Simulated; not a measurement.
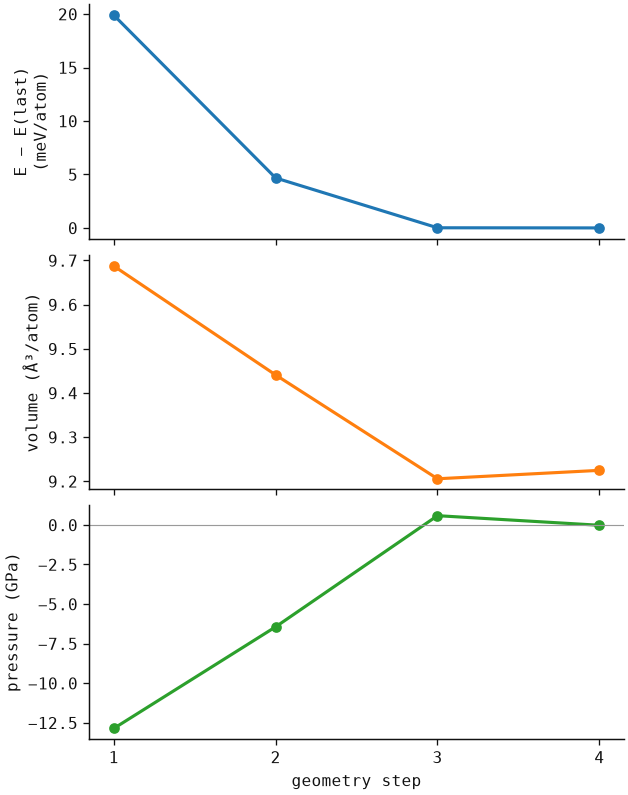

History of a geometry optimisation. The run: FeN (F-43m, 2 atoms in the cell), by the program, DFT, r2SCAN, PAW with the program's default frozen-core files, scalar-relativistic; cutoff 500 eV, 13×13×13 k-mesh, Fermi–Dirac smearing of 0.05 eV, collinear spins. Atoms and cell relax. A closing SCF on a freshly chosen basis isn't drawn.

The optimisation met its thresholds at geometry 4, counting the start as the first. The energy fell by about 20 meV/atom from the first step to the last. All forces vanish by symmetry, so only the cell moves. The volume shrinks from 9.69 to 9.22 Å³ per atom (−4.8 %), as the pressure goes from −13 GPa to about 0 GPa.

The run behind this (2 atoms in its input) took 1.8 min (wall time) on one thread of Arm Neoverse V1. The host was shared with other jobs. The program was a development build.
